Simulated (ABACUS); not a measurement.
# Bi (Im-3m) in ABACUS: notebook

Aim: see how the results for Bi move with the level of theory and the settings. Levels: BP86, OLYP, rSCAN. Tasks: single point, relaxation of cell and atoms.

Everything below comes from runs of ABACUS 3.10.1. Logs are shortened: lines on timing, memory, paths and dates and some standing lists are left out, and cuts for length are marked.

## Step 1: Starting point

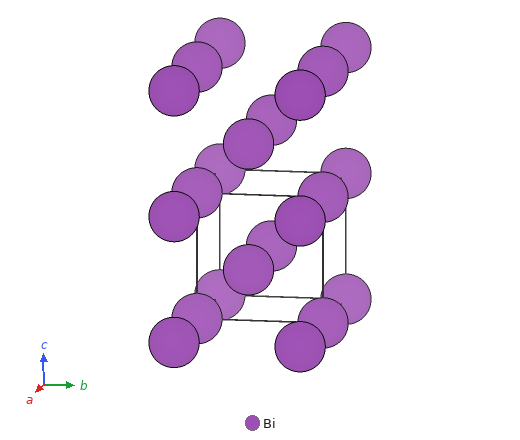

The structure, seen slightly off an axis (bismuth purple).

This isn't the form of Bi at room conditions, which is rhombohedral.

## Step 2: Single point, BP86

Contents of run_abacus.py:

```python
"""ABACUS run from a structure file: ASE reads it, the script writes STRU, KPT and INPUT."""
import re
import subprocess
from ase.io import read
from ase.units import Bohr

atoms = read("Bi.cif")
atoms = atoms[(-atoms.numbers).argsort(kind="stable")]  # ABACUS lists atoms element by element
pseudo = {'Bi': 'Bi_ONCV_PBE-1.2.upf'}
orbital = {}
magmoms = None
kmesh = [7, 7, 7]
params = {
    'suffix': 'Bi',
    'calculation': 'scf',
    'basis_type': 'pw',
    'pseudo_dir': './',
    'symmetry': 1,
    'dft_functional': 'GGA_X_B88+GGA_C_P86',
    'ecutwfc': 66,
    'pseudo_rcut': 7,
    'nspin': 1,
    'nbands': 18,
    'ks_solver': 'dav',
    'smearing_method': 'fd',
    'smearing_sigma': 0.00367493,
    'scf_thr': 1e-08,
    'scf_nmax': 100,
    'mixing_type': 'broyden',
    'mixing_beta': 0.7,
    'cal_force': 1,
    'cal_stress': 1,
    'out_chg': 1,
    'kpar': 4,
}

symbols = atoms.get_chemical_symbols()
elements = list(dict.fromkeys(symbols))
lines = ["ATOMIC_SPECIES"] + [f"{e} {atoms.get_masses()[symbols.index(e)]:.4f} {pseudo[e]}" for e in elements]
if orbital:
    lines += ["", "NUMERICAL_ORBITAL"] + [orbital[e] for e in elements]
lines += ["", "LATTICE_CONSTANT", f"{1 / Bohr:.10f}", "", "LATTICE_VECTORS"]
lines += [" ".join(f"{x:.10f}" for x in v) for v in atoms.cell]
lines += ["", "ATOMIC_POSITIONS", "Direct"]
for e in elements:
    lines += ["", e, "0.0", str(symbols.count(e))]
    for i, p in enumerate(atoms.get_scaled_positions(wrap=False)):
        if symbols[i] == e:
            mag = "" if magmoms is None else " mag " + " ".join(str(x) for x in (magmoms[i] if isinstance(magmoms[i], list) else [magmoms[i]]))
            lines.append(" ".join(f"{x:.10f}" for x in p) + " 1 1 1" + mag)
open("STRU", "w").write("\n".join(lines) + "\n")
open("KPT", "w").write("K_POINTS\n0\nGamma\n%d %d %d 0 0 0\n" % tuple(kmesh))
open("INPUT", "w").write("INPUT_PARAMETERS\n" + "".join(f"{k:<20s}{v}\n" for k, v in params.items()))

done = subprocess.run(['mpirun', '-np', '4', 'abacus'])
if done.returncode:
    raise SystemExit(done.returncode)
log = open("OUT.Bi/running_scf.log").read()
print("final energy (eV):", re.findall(r"FINAL_ETOT_IS (\S+)", log))
```

Contents of Bi.cif:

```cif
data_Bi
_cell_length_a 3.43193835
_cell_length_b 3.43193835
_cell_length_c 3.43193835
_cell_angle_alpha 109.47122063
_cell_angle_beta 109.47122063
_cell_angle_gamma 109.47122063
_space_group_name_H-M_alt 'P1'
_space_group_name_Hall 'P 1'
_space_group_IT_number 1
loop_
_space_group_symop_operation_xyz
'x,y,z'
loop_
_atom_site_label
_atom_site_type_symbol
_atom_site_symmetry_multiplicity
_atom_site_Wyckoff_symbol
_atom_site_fract_x
_atom_site_fract_y
_atom_site_fract_z
_atom_site_occupancy
Bi1 Bi 1 a 0.0000000000 0.0000000000 0.0000000000 1
```

Potentials or basis: SG15 ONCV 1.2 PBE, plane waves.

Started as:

```sh
$ OMP_NUM_THREADS=1 python run_abacus.py > log
```

running log:

```text
ABACUS v3.10.1

               Atomic-orbital Based Ab-initio Computation at UStc

 ------------------------------------------------------------------------------------

 READING GENERAL INFORMATION
                           global_out_dir = OUT.Bi/
                           global_in_card = INPUT
                               pseudo_dir = ./
                              orbital_dir =
                                    DSIZE = 4
                                    GSIZE = 1

 READING UNITCELL INFORMATION
                                    ntype = 1
                  lattice constant (Bohr) = 1.88973
              lattice constant (Angstrom) = 1

 READING ATOM TYPE 1
                               atom label = Bi
                      L=0, number of zeta = 1
                      L=1, number of zeta = 1
                      L=2, number of zeta = 1
             number of atom for this type = 1

                        TOTAL ATOM NUMBER = 1
DIRECT COORDINATES
    atom                   x                   y                   z     mag                  vx                  vy                  vz
taud_Bi1            0.0000000000        0.0000000000        0.0000000000  0.0000        0.0000000000        0.0000000000        0.0000000000

                          Volume (Bohr^3) = 209.987
                             Volume (A^3) = 31.1169

 Lattice vectors: (Cartesian coordinate: in unit of a_0)
             +3.43194                  +0                  +0
             -1.14398            +3.23566                  +0
             -1.14398            -1.61783            +2.80217
 Reciprocal vectors: (Cartesian coordinate: in unit of 2 pi/a_0)
            +0.291381           +0.103019           +0.178433
                   -0           +0.309056           +0.178433
                   +0                  -0           +0.356867
 The esolver type has been set to : ksdft_pw

                PAO radial cut off (Bohr) = 7

 Read in pseudopotential file is Bi_ONCV_PBE-1.2.upf
                     pseudopotential type = NC
          exchange-correlation functional = PBE
                 nonlocal core correction = 0
                        valence electrons = 15
                                     lmax = 3
                           number of zeta = 0
                     number of projectors = 8
                           L of projector = 0
                           L of projector = 0
                           L of projector = 1
                           L of projector = 1
                           L of projector = 2
                           L of projector = 2
                           L of projector = 3
                           L of projector = 3
 XC functional updated to : GGA_X_B88+GGA_C_P86
          exchange-correlation functional = GGA_X_B88+GGA_C_P86
     initial pseudo atomic orbital number = 0

 SETUP THE ELECTRONS NUMBER
            electron number of element Bi = 15
      total electron number of element Bi = 15
            AUTOSET number of electrons:  = 15
                           occupied bands = 8
                                   NBANDS = 18
                                   NLOCAL = 9

%%%%%%%%%%%%%%%%%%%%%%%%%%%%%%%%%%%%%%%%%%%%%%%%%%%%%%%%%%%%%%%%%%%%%%%%%%%%%%%%%%%%%%%%%%%%%%%%%%%%%%%%%%
 Warning: the number of valence electrons in pseudopotential > 5 for Bi: [Xe] 4f14 5d10 6s2 6p3
 Pseudopotentials with additional electrons can yield (more) accurate outcomes, but may be less efficient.
 If you're confident that your chosen pseudopotential is appropriate, you can safely ignore this warning.
%%%%%%%%%%%%%%%%%%%%%%%%%%%%%%%%%%%%%%%%%%%%%%%%%%%%%%%%%%%%%%%%%%%%%%%%%%%%%%%%%%%%%%%%%%%%%%%%%%%%%%%%%%

 SETUP THE PLANE WAVE BASIS
 energy cutoff for charge/potential (unit:Ry) = 264
            fft grid for charge/potential = [ 36, 36, 36 ]
                        fft grid division = [ 1, 1, 1 ]
        big fft grid for charge/potential = [ 36, 36, 36 ]
                                     nbxx = 46656
                                     nrxx = 46656

 SETUP PLANE WAVES FOR CHARGE/POTENTIAL
                    number of plane waves = 15299
                         number of sticks = 841

 PARALLEL PW FOR CHARGE/POTENTIAL
     PROC   COLUMNS(POT)             PW
        1            841          15299
 --------------- sum -------------------
        1            841          15299
                            number of |g| = 194
                                  max |g| = 23.8152
                                  min |g| = 0

----------- Double Check Mixing Parameters Begin ------------
mixing_type: broyden
mixing_beta: 0.7
mixing_gg0: 1
mixing_gg0_min: 0.1
mixing_ndim: 8
----------- Double Check Mixing Parameters End ------------

 LATTICE VECTORS: (CARTESIAN COORDINATE: IN UNIT OF A0)
             +3.43194                  +0                  +0
             -1.14398            +3.23566                  +0
             -1.14398            -1.61783            +2.80217
                       right hand lattice = 1
                                   NORM_A = 3.43194
                                   NORM_B = 3.43194
                                   NORM_C = 3.43194
                           ALPHA (DEGREE) = 109.471
                           BETA  (DEGREE) = 109.471
                           GAMMA (DEGREE) = 109.471

 The lattice vectors have been changed (STRU_SIMPLE.cif)

(for optimal symmetric configuration:)
                             BRAVAIS TYPE = 2
                     BRAVAIS LATTICE NAME = 02. Cubic I (body-centered)
                                    ibrav = 2
                                    IBRAV = 2
                                  BRAVAIS = BODY CENTERED CUBIC
                       LATTICE CONSTANT A = 3.96286
Original cell was already a primitive cell.
                        ROTATION MATRICES = 48
              PURE POINT GROUP OPERATIONS = 48
                   SPACE GROUP OPERATIONS = 48
                              POINT GROUP = O_h
               POINT GROUP IN SPACE GROUP = O_h

 SETUP K-POINTS
                                    nspin = 1
                   Input type of k points = Monkhorst-Pack(Gamma)
                                   nkstot = 343
                       right hand lattice = 1
(for reciprocal lattice: )
                             BRAVAIS TYPE = 3
                     BRAVAIS LATTICE NAME = 03. Cubic F (face-centered)
                                    ibrav = 3
                       right hand lattice = 1
(for k-lattice: )
                             BRAVAIS TYPE = 3
                     BRAVAIS LATTICE NAME = 03. Cubic F (face-centered)
                                    ibrav = 3
                       right hand lattice = 1
                        ROTATION MATRICES = 48
                               nkstot_ibz = 20
K-POINTS REDUCTION ACCORDING TO SYMMETRY
     IBZ    DIRECT_X    DIRECT_Y    DIRECT_Z  WEIGHT  ibz2bz
       1  0.00000000  0.00000000  0.00000000  0.0029       0
       2 -0.14285714  0.14285714  0.00000000  0.0350       1
       3 -0.28571429  0.28571429  0.00000000  0.0350       2
       4 -0.42857143  0.42857143  0.00000000  0.0350       3
       5 -0.14285714 -0.14285714  0.28571429  0.0700       8
       6 -0.14285714 -0.28571429  0.42857143  0.1399       9
[... 12 lines left out ...]
      19  0.42857143  0.42857143  0.42857143  0.0233     130
      20 -0.42857143  0.42857143  0.42857143  0.0175     172

                               nkstot now = 20
[... K-POINTS DIRECT COORDINATES: 20 rows ...]

           k-point number in this process = 5
       minimum distributed K point number = 5
[... stars of the k points ...]

[... K-POINTS CARTESIAN COORDINATES: 5 rows ...]

[... K-POINTS DIRECT COORDINATES: 5 rows ...]

 SETUP PLANE WAVES FOR WAVE FUNCTIONS
     energy cutoff for wavefunc (unit:Ry) = 66
              fft grid for wave functions = [ 36, 36, 36 ]
                    number of plane waves = 2243
                         number of sticks = 229

 PARALLEL PW FOR WAVE FUNCTIONS
     PROC   COLUMNS(POT)             PW
        1            229           2243
 --------------- sum -------------------
        1            229           2243

 SETUP NONLOCAL PSEUDOPOTENTIALS IN PLANE WAVE BASIS
 Bi non-local projectors:
 projector 1 L=0
 projector 2 L=0
 projector 3 L=1
 projector 4 L=1
 projector 5 L=2
 projector 6 L=2
 projector 7 L=3
 projector 8 L=3
      TOTAL NUMBER OF NONLOCAL PROJECTORS = 32

 Init Non-Local PseudoPotential table :
 Init Non-Local-Pseudopotential done.

                                     npwx = 1919

 -------------------------------------------
 SELF-CONSISTENT
 -------------------------------------------
                                 init_chg = atomic

 PW ALGORITHM --------------- ION=   1  ELEC=   1--------------------------------
 Notice: Threshold on eigenvalues was too large.
 hsover_error=0.15 > DRHO=0.00467823
 Origin diag ethr = 0.01
 New diag ethr = 3.11882e-05

 Density error is 0.00463943153641
                          Error Threshold = 3.1188226994e-05
----------------------------------------------------------
     Energy           Rydberg                 eV
----------------------------------------------------------
 E_KohnSham     -136.0096083170      -1850.5056558596
 E_Harris       -136.5677803942      -1858.0999765740
 E_Fermi        0.9152572971         12.4527143764
----------------------------------------------------------
[... 51 lines left out ...]
 Density error is 2.65878284848e-10
                          Error Threshold = 1.0279752945e-10
----------------------------------------------------------
     Energy           Rydberg                 eV
----------------------------------------------------------
 E_KohnSham     -136.0104378852      -1850.5169427132
 E_KS(sigma->0) -136.0101171409      -1850.5125787643
 E_Harris       -136.0103586013      -1850.5158640004
 E_band         -5.2842167957        -71.8954578882
 E_one_elec     -36.9357221423       -502.5362808801
 E_Hartree      26.1046565328        355.1720731789
 E_xc           -15.8373081119       -215.4776313036
 E_Ewald        -109.3414226753      -1487.6663758105
 E_entropy(-TS) -0.0006414884        -0.0087278979
 E_descf        0.0000000000         0.0000000000
 E_exx          0.0000000000         0.0000000000
 E_Fermi        0.9080139183         12.3541631517
----------------------------------------------------------

 charge density convergence is achieved
 final etot is -1850.5169427 eV
 EFERMI = 12.354163152 eV

 STATE ENERGY(eV) AND OCCUPATIONS    NSPIN == 1
 1/5 kpoint (Cartesian) = 0.0000 0.0000 0.0000 (1865 pws)
       1       -10.6057     0.00583090
       2       -10.6057     0.00583090
       3       -10.6057     0.00583090
       4       -10.4754     0.00583090
       5       -10.4754     0.00583090
       6       -1.10394     0.00583090
[... 10 lines left out ...]
      17        25.3339        0.00000
      18        25.3339        0.00000
[... 64 lines left out ...]
       3       -10.5052       0.139942
       4       -10.4942       0.139942
       5       -10.4794       0.139942
       6     -0.0240459       0.139942
[... 10 lines left out ...]
      17        30.9610        0.00000
      18        31.5319        0.00000

------------------------------------------------------------------------------------------
 TOTAL-FORCE (eV/Angstrom)
------------------------------------------------------------------------------------------
                       Bi1         0.0000000000         0.0000000000         0.0000000000
------------------------------------------------------------------------------------------

----------------------------------------------------------------
 TOTAL-STRESS (KBAR)
----------------------------------------------------------------
        23.7860400945        -0.0000000022        -0.0000000038
        -0.0000000022        23.7860400935        -0.0000000042
        -0.0000000038        -0.0000000042        23.7860400882
----------------------------------------------------------------
 TOTAL-PRESSURE: 23.786040 KBAR

 --------------------------------------------
 !FINAL_ETOT_IS -1850.5169427132298097 eV
 --------------------------------------------
```

Wall time 11 s (4 MPI ranks of Intel Xeon Platinum 8259CL at 2.50GHz (Skylake/Cascade Lake), shared host); peak memory 0.36 GiB.

What came out:

```
Free energy            : -1850.5169 eV
Pressure               : 2.4 GPa
Band gap on the k mesh : none (metal or under the smearing width)
```

Levels at points of the mesh, in eV from the Fermi level:
| k point | band 5 | band 6 | band 7 | band 8 | band 9 | band 10 |
| --- | --- | --- | --- | --- | --- | --- |
| (0.00, 0.00, 0.00) | -22.83 | -13.46 | 5.09 | 5.09 | 5.09 | 9.38 |

Caveat: the potentials were made for another functional, which shifts forces and pressure; spin-orbit coupling is left out, which moves the levels of the heavy elements.

## Step 3: Relaxation of cell and atoms, BP86

Contents of INPUT:

```
INPUT_PARAMETERS
suffix              Bi
calculation         cell-relax
basis_type          pw
pseudo_dir          ./
symmetry            1
dft_functional      GGA_X_B88+GGA_C_P86
ecutwfc             66
pseudo_rcut         7
nspin               1
nbands              12
ks_solver           dav
smearing_method     fd
smearing_sigma      0.00367493
scf_thr             1e-08
scf_nmax            100
mixing_type         broyden
mixing_beta         0.7
cal_force           1
cal_stress          1
relax_nmax          60
force_thr_ev        0.02
relax_method        cg
out_stru            1
stress_thr          0.5
kpar                4
```

Contents of STRU:

```
ATOMIC_SPECIES
Bi 208.9804 Bi_ONCV_PBE-1.2.upf

LATTICE_CONSTANT
1.8897261246

LATTICE_VECTORS
-1.9814305318 1.9814305318 1.9814305318
1.9814305318 -1.9814305318 1.9814305318
1.9814305318 1.9814305318 -1.9814305318

ATOMIC_POSITIONS
Direct

Bi
0.0
1
0.0000000000 0.0000000000 0.0000000000 1 1 1
```

Contents of KPT:

```
K_POINTS
0
Gamma
7 7 7 0 0 0
```

Potentials or basis: SG15 ONCV 1.2 PBE, plane waves.

Started as:

```sh
$ OMP_NUM_THREADS=1 mpirun -np 4 abacus > log
```

Wall time 14 s (4 MPI ranks of Intel Xeon Platinum 8259CL at 2.50GHz (Skylake/Cascade Lake), shared host); peak memory 0.36 GiB.

The run converged. Its results:

```
Free energy                : -1850.5267 eV
Relaxed volume             : 32.48 Å³/atom
Relaxed cell               : a = 3.481 Å, b = 3.481 Å, c = 3.481 Å, α = 109.47°, β = 109.47°, γ = 109.47°
Space group after relaxing : Im-3m (No. 229)
Energy gained by relaxing  : 9.8 meV/atom
Ionic steps                : 3
Pressure after relaxing    : 0.0 GPa
Band gap on the k mesh     : none (metal or under the smearing width)
```

The path:
```tsv
step	energy change (eV)	largest force (eV/Å)	pressure (GPa)	volume (Å³)
1	0.0000	0.0000	2.38	31.12
2	-0.0064	0.0000	-1.24	33.33
3	-0.0098	0.0000	-0.02	32.48
```

Final structure:
```
Bi
1.0
    -2.00994    2.00994    2.00994
     2.00994   -2.00994    2.00994
     2.00994    2.00994   -2.00994
Bi
1
Direct
  0.00000 0.00000 0.00000
```

Levels at points of the mesh, in eV from the Fermi level:
```tsv
k point	band 5	band 6	band 7	band 8	band 9	band 10
(0.00, 0.00, 0.00)	-22.81	-13.17	4.79	4.79	4.79	8.85
```

Caveat: the potentials were made for another functional, which shifts forces and pressure; spin-orbit coupling is left out, which moves the levels of the heavy elements.

(Part 1 of 2 ends here.)
